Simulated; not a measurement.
**Two runs on WO3**

System: WO3 (P4/nmm, 8 atoms in the cell).
Method of run A: DFT with PBE, PAW plane waves, no spin polarisation.

The structure derives from an entry of the Crystallography Open Database. Text and figures count atoms from 1; the logs count them from 0 in places.

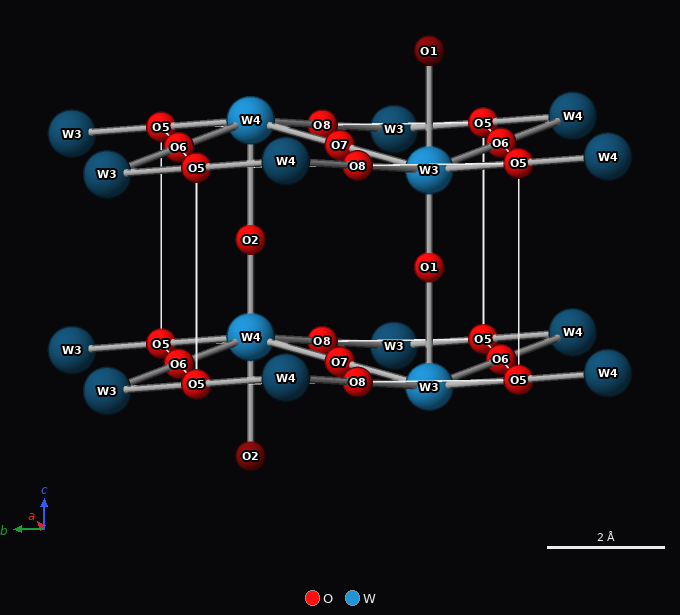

Fig. 1: The structure (ball-and-stick view of the cell of the calculation, seen at an oblique angle; neighbours outside the cell are drawn fainter; atoms are numbered from 1 in the order of the input). Near neighbours in the crystal (not all of them lie inside the picture): O has 2 W at 1.68 to 2.06 Å; W has 6 O at 1.68 to 2.06 Å.

Input file, run A:
```yaml
crystal:
  lattice:
    - [5.558, 0.0, 0.0]
    - [0.0, 5.558, 0.0]
    - [0.0, 0.0, 3.745]
  atoms:
    - { symbol: O, position: [0.25, 0.25, 0.478] }
    - { symbol: O, position: [0.75, 0.75, 0.522] }
    - { symbol: W, position: [0.25, 0.25, 0.9271] }
    - { symbol: W, position: [0.75, 0.75, 0.0729] }
    - { symbol: O, position: [0.0, 0.0, 0.0] }
    - { symbol: O, position: [0.5, 0.0, 0.0] }
    - { symbol: O, position: [0.5, 0.5, 0.0] }
    - { symbol: O, position: [0.0, 0.5, 0.0] }
  symmetry: { tolerance: 0.0003 }
kpoints:
  mp_grid: { grid: [3, 3, 5], shift: [0, 0, 0] }
magnetization:
  spin_polarized: false
scf:
  occupations: { method: gaussian, width: 0.0169 }
hamiltonian:
  pseudopotentials: { kind: paw }
  xc: pbe
basis:
  ecutwfc: 420
output:
  forces: true
  stress: true
  eigenvalues: true
```

Command:
```bash
dft run input.yaml --threads 1 --pin off --max-ram 2560MiB --backend cpu --events-out ev --progress --plain --runs-dir out
```

Hardware: 1 thread of Arm Neoverse V1, 24 GiB of memory available, shared host.

Output, shortened to warnings, some set-up lines, iterations and results (run A):
```
Basis set: ecut = 420 eV, 2265 PW (Γ), exchange–correlation on 80×80×54 points (8 copies of the dense FFT grid, shifted against one another)
Symmetry: 16 space group operations
k-points: 9 of 45
Initial density: superposition of atomic densities (neutral atoms: chi_scale 0, normalization atom), corrected by the library's trained network
[...]
SCF iter   1: F=—  HF=-24175.581264 eV  |F-HF|=—  |Δ(HF+E_count)|=         —  Δρ=4.14e-3  dr2=7.01e-3  ethr=1.77e-3  ⟨swp⟩=6.3  Hψ=1448  notcnv=0
SCF iter   2: F=—  HF=-24175.580697 eV  |F-HF|=—  |Δ(HF+E_count)|=   5.67e-4  Δρ=2.07e-3  dr2=1.97e-3  ethr=1.10e-5  ⟨swp⟩=2.0  Hψ=709  notcnv=0  defer=12
SCF iter   3: F=—  HF=-24175.580898 eV  |F-HF|=—  |Δ(HF+E_count)|=   2.01e-4  Δρ=9.41e-4  dr2=9.53e-4  ethr=3.07e-6  ⟨swp⟩=2.0  Hψ=620  notcnv=0  defer=3
SCF iter   4: F=—  HF=-24175.580721 eV  |F-HF|=—  |Δ(HF+E_count)|=   1.77e-4  Δρ=1.78e-4  dr2=3.79e-5  ethr=1.49e-6  ⟨swp⟩=2.2  Hψ=527  notcnv=0  defer=3
SCF iter   5: F=—  HF=-24175.580494 eV  |F-HF|=—  |Δ(HF+E_count)|=   2.27e-4  Δρ=8.50e-5  dr2=1.06e-5  ethr=5.92e-8  ⟨swp⟩=2.6  Hψ=561  notcnv=0  defer=3
SCF iter   6: F=—  HF=-24175.580496 eV  |F-HF|=—  |Δ(HF+E_count)|=   1.80e-6  Δρ=7.25e-5  dr2=4.53e-6  ethr=1.66e-8  ⟨swp⟩=2.0  Hψ=548  notcnv=0  defer=3
SCF iter   7: F=—  HF=-24175.580495 eV  |F-HF|=—  |Δ(HF+E_count)|=   4.67e-7  Δρ=1.87e-5  dr2=3.38e-7  ethr=7.07e-9  ⟨swp⟩=2.0  Hψ=511  notcnv=0  defer=3
SCF iter   8: F=-24175.580496 eV  HF=-24175.580496 eV  |F-HF|=2.39e-8  |Δ(HF+E_count)|=   4.41e-7  Δρ=3.76e-6  dr2=1.17e-8  ethr=1.56e-10  ⟨swp⟩=6.1  Hψ=1263  notcnv=0
SCF 1 converged in 8 iterations: F = -24175.580496 eV  dr2 = 1.17e-8
SCF converged after 8 iterations
Free energy (F): -24175.580496 eV
Harris-Foulkes:  -24175.580496 eV  (|F-HF|=2.39e-8)
Internal energy: -24175.580496 eV  (E = F + TS)
E sigma→0 (E₀):  -24175.580496 eV
Fermi energy:    5.996942 eV
--- Per-component energies (eV) ---
  E_band       = -735.323550
  E_kinetic    = 1933.641738
  E_local      = -5533.196057  (includes V_loc(G=0)·N_el)
  E_nonlocal   = 283.149720
  E_hartree    = 2036.216043
  E_xc         = -968.306506
  E_vxc        = -1030.907617  (∫ρ·V_xc dr)
  E_paw        = -18070.671295  (= ΣΔE_a)
  E_vpaw       = -460.456743  (= ΣTr[D̂ρ^β])
  E_aug_tail   = 0.014502  (compensation charges beyond the density's cutoff)
  E_ewald      = -3856.428641
  E_smearing   = -0.000000  (= −TS)
  E_closure    = -0.000000  (closes the sum)
  Σ components = -24175.580496   (vs F -24175.580496, Δ=0.00e0)
--- Forces (eV/Å), atoms counted from 1 ---
  atom   1  O      0.00000000     0.00000000    -2.68579972
  atom   2  O      0.00000000     0.00000000     2.68579972
  atom   3  W      0.00000000     0.00000000     4.31468499
  atom   4  W      0.00000000     0.00000000    -4.31468499
  atom   5  O      0.00000000    -0.00000000     0.00000000
  atom   6  O      0.00000000     0.00000000     0.00000000
  atom   7  O      0.00000000    -0.00000000    -0.00000000
  atom   8  O      0.00000000     0.00000000     0.00000000
  max |Σ_I F_I| component: 3.29e-29 eV/Å
--- Stress (GPa, compression-positive) ---
      -18.466384       0.000000       0.000000
        0.000000     -18.466384       0.000000
        0.000000       0.000000      30.908064
  P = ⅓ Tr σ = -2.0082 GPa (-20.082 kbar)
```

The input of run B differs as follows (lines with − go, lines with + come):
```diff
+  mixing: { preconditioner: kerker_dos }
-  xc: pbe
+  xc: pbesol
+  hubbard: { sites: [{ species: W, l: d, u_eff: 1.0 }], double_counting: fll }
```

What does this change do to the results?

The total energies belong to different models, so their difference says nothing on which is more stable or more accurate. The pressure goes from −2.01 to −6.69 GPa. The functional changes from PBE to PBEsol. The SCF takes 13 iterations against 8. On the same kind of shared host run B took about 1.9 times as long. The two runs start from different initial densities, which also moves the count.

Output, shortened to warnings, some set-up lines, iterations and results (run B):
```
Basis set: ecut = 420 eV, 2265 PW (Γ), exchange–correlation on 80×80×54 points (8 copies of the dense FFT grid, shifted against one another)
Symmetry: 16 space group operations
k-points: 9 of 45
Initial density: superposition of atomic densities (chi_scale 0.1, normalization cell, long waves of neutral atoms under a Hubbard term (reshape's long-wave potential 0.00 eV rms, cloud 2.28 Å wide))
[...]
SCF iter   1: F=—  HF=-23880.230234 eV  |F-HF|=—  |Δ(HF+E_count)|=         —  Δρ=1.14e-1  dr2=1.56e1  ethr=3.10e-3  ⟨swp⟩=5.8  Hψ=1402  notcnv=0
SCF iter   2: F=—  HF=-23881.010847 eV  |F-HF|=—  |Δ(HF+E_count)|=   7.81e-1  Δρ=1.48e-1  dr2=2.62e1  ethr=3.10e-3  ⟨swp⟩=3.7  Hψ=983  notcnv=0  defer=14
SCF iter   3: F=—  HF=-23876.919612 eV  |F-HF|=—  |Δ(HF+E_count)|=    4.09e0  Δρ=3.61e-2  dr2=7.33e-1  ethr=3.10e-3  ⟨swp⟩=3.0  Hψ=763  notcnv=0  defer=13
SCF iter   4: F=—  HF=-23877.183967 eV  |F-HF|=—  |Δ(HF+E_count)|=   2.64e-1  Δρ=4.30e-2  dr2=2.40e0  ethr=1.15e-3  ⟨swp⟩=2.0  Hψ=651  notcnv=0  defer=12  recentre
SCF iter   5: F=—  HF=-23877.015981 eV  |F-HF|=—  |Δ(HF+E_count)|=   1.68e-1  Δρ=3.05e-2  dr2=1.47e0  ethr=1.15e-3  ⟨swp⟩=2.0  Hψ=634  notcnv=0  defer=12
SCF iter   6: F=—  HF=-23876.855698 eV  |F-HF|=—  |Δ(HF+E_count)|=   1.60e-1  Δρ=1.01e-2  dr2=1.92e-1  ethr=1.15e-3  ⟨swp⟩=2.0  Hψ=490  notcnv=0  defer=12
SCF iter   7: F=—  HF=-23876.815785 eV  |F-HF|=—  |Δ(HF+E_count)|=   3.99e-2  Δρ=5.11e-3  dr2=1.71e-2  ethr=3.00e-4  ⟨swp⟩=2.1  Hψ=565  notcnv=0  defer=12
SCF iter   8: F=—  HF=-23876.812426 eV  |F-HF|=—  |Δ(HF+E_count)|=   3.36e-3  Δρ=1.80e-3  dr2=1.46e-3  ethr=2.67e-5  ⟨swp⟩=2.2  Hψ=557  notcnv=0  defer=12
SCF iter   9: F=—  HF=-23876.812159 eV  |F-HF|=—  |Δ(HF+E_count)|=   2.67e-4  Δρ=2.98e-4  dr2=1.01e-4  ethr=2.28e-6  ⟨swp⟩=2.6  Hψ=625  notcnv=0  defer=12
SCF iter  10: F=—  HF=-23876.812139 eV  |F-HF|=—  |Δ(HF+E_count)|=   2.05e-5  Δρ=5.82e-5  dr2=2.35e-6  ethr=1.58e-7  ⟨swp⟩=2.0  Hψ=547  notcnv=0  defer=12
SCF iter  11: F=—  HF=-23876.812139 eV  |F-HF|=—  |Δ(HF+E_count)|=   2.61e-7  Δρ=1.80e-5  dr2=2.49e-7  ethr=3.67e-9  ⟨swp⟩=2.0  Hψ=604  notcnv=0  defer=12
SCF iter  12: F=—  HF=-23876.812139 eV  |F-HF|=—  |Δ(HF+E_count)|=   1.01e-8  Δρ=9.35e-6  dr2=1.05e-7  ethr=1.56e-10  ⟨swp⟩=11.6  Hψ=1577  notcnv=0
SCF iter  13: F=-23876.812139 eV  HF=-23876.812139 eV  |F-HF|=7.27e-9  |Δ(HF+E_count)|=   1.87e-8  Δρ=3.05e-6  dr2=1.10e-8  ethr=1.56e-10  ⟨swp⟩=4.6  Hψ=1090  notcnv=0
SCF 1 converged in 13 iterations: F = -23876.812139 eV  dr2 = 1.10e-8
SCF converged after 13 iterations
Free energy (F): -23876.812139 eV
Harris-Foulkes:  -23876.812139 eV  (|F-HF|=7.27e-9)
Internal energy: -23876.812139 eV  (E = F + TS)
E sigma→0 (E₀):  -23876.812139 eV
Fermi energy:    5.913985 eV
--- Per-component energies (eV) ---
  E_band       = -741.469803
  E_kinetic    = 1928.633272
  E_local      = -5530.523730  (includes V_loc(G=0)·N_el)
  E_nonlocal   = 289.923377
  E_hartree    = 2029.120543
  E_xc         = -957.414385
  E_vxc        = -1024.374581  (∫ρ·V_xc dr)
  E_hubbard    = 2.326250  (on-site DFT+U / exact-exchange correction)
  E_vhub       = 0.963899  (the Hubbard potential's part of the band-sum identity)
  E_paw        = -17783.118596  (= ΣΔE_a)
  E_vpaw       = -464.346594  (= ΣTr[D̂ρ^β])
  E_aug_tail   = 0.014459  (compensation charges beyond the density's cutoff)
  E_ewald      = -3856.428641
  E_core_change = 0.655312  (= ΣΔE_core)
  E_smearing   = -0.000000  (= −TS)
  E_closure    = -0.000000  (closes the sum)
  Σ components = -23876.812139   (vs F -23876.812139, Δ=0.00e0)
--- Forces (eV/Å), atoms counted from 1 ---
  atom   1  O      0.00000000     0.00000000    -2.57902313
  atom   2  O      0.00000000     0.00000000     2.57902313
  atom   3  W      0.00000000     0.00000000     4.32364323
  atom   4  W      0.00000000     0.00000000    -4.32364323
  atom   5  O      0.00000000    -0.00000000     0.00000000
  atom   6  O      0.00000000     0.00000000     0.00000000
  atom   7  O      0.00000000    -0.00000000     0.00000000
  atom   8  O      0.00000000     0.00000000    -0.00000000
  max |Σ_I F_I| component: 8.88e-16 eV/Å
--- Stress (GPa, compression-positive) ---
      -22.961262       0.000000       0.000000
        0.000000     -22.961262       0.000000
        0.000000       0.000000      25.838099
  P = ⅓ Tr σ = -6.6948 GPa (-66.948 kbar)
Occupation matrices written to [file]
```

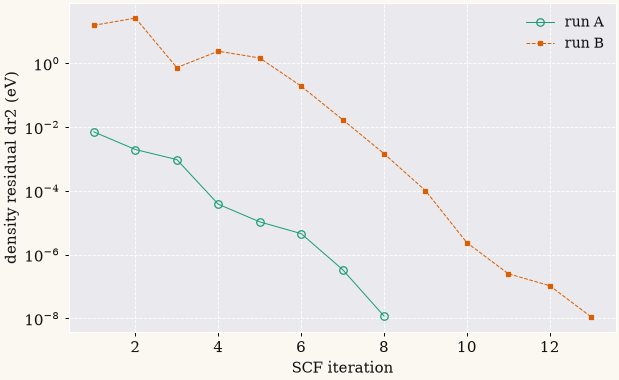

Fig. 2: Convergence of the two runs: density residual dr2 against the SCF iteration. Run A takes 8 iterations in all, and run B takes 13.

The two runs side by side:

```tsv
quantity	run A	run B
outcome	converged	converged
free energy per atom (eV)	−3021.9476	−2984.6015
gap on the mesh (eV)	0.38	0.37
pressure (GPa)	−2.01	−6.69
largest force (eV/Å)	4.315	4.324
SCF iterations	8	13
irreducible k-points	9	9
plane waves at Γ	2265	2265
wall time (shared host)	3.3 s	6.2 s
```

For both runs: Spin–orbit coupling is left out, which matters for W.
